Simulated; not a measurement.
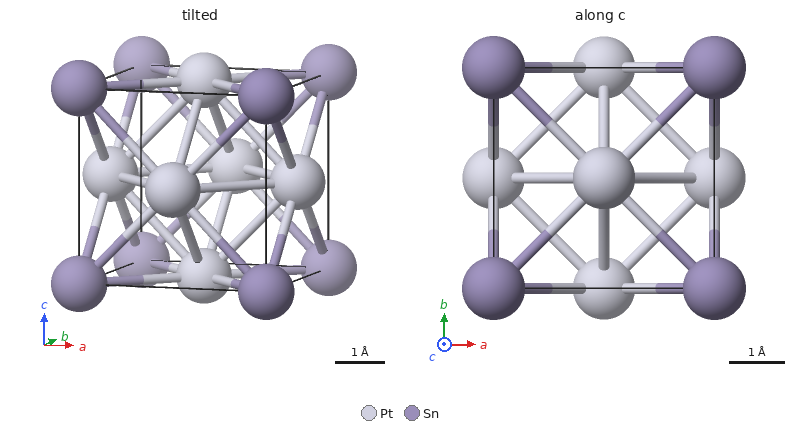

Ball-and-stick model, viewed slightly off an axis and along the c axis. One conventional unit cell is outlined, and atoms on its boundary appear in each equivalent place. Cell: a = 4.06 Å, b = 4.06 Å, c = 4.06 Å, α = 90.00°, β = 90.00°, γ = 90.00°.

Where the cell comes from: a structure as deposited in the Crystallography Open Database, scaled to 104.9 % of the listed volume. No relaxation was applied. It was the input of a calculation with the program.

Q: Describe the crystal.

A: Its composition is SnPt3. It takes space group Pm-3m (No. 221) on a primitive cubic lattice. The arrangement is known as Cu₃Au (L1₂) type. The cell has 4 atoms, namely 1 Sn, 3 Pt. Pt bonds to eight Pt and four Sn in a cuboctahedral arrangement (about 2.9 Å to Pt, 2.9 Å to Sn). Sn is linked to twelve Pt in a cuboctahedral arrangement at about 2.9 Å. The bonds build a three-dimensional framework.

Electronic-structure method: DFT, PAW plane waves, PBE, spin-orbit. Parameters: plane waves up to 420 eV, 8×8×8 k-mesh, Fermi-Dirac smearing of 0.1 eV, no moments seeded, so the run stays non-magnetic, spinor wavefunctions.

Q: Is it conducting or gapped at this level?

A: No gap: in this calculation bands cross the Fermi level.

Q: How charged are the atoms, by the Bader scheme?

A: Sn +1.15 e; Pt -0.38 e.

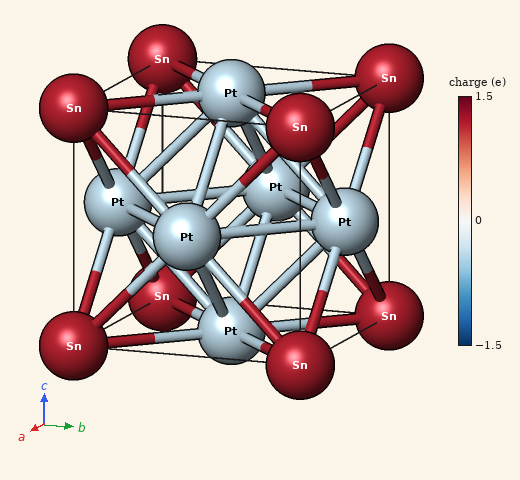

The atoms coloured by those charges. The run's cell of 4 atoms is drawn.

Q: Is the structure relaxed at this level of theory?

A: No. All forces vanish to within 0.01 eV/Å. The pressure is -0.6 GPa, so the cell would contract.

Cost: the run behind this (4 atoms in its input) needed 61 s of wall time on 2 threads (processor not recorded). The program was a development build.
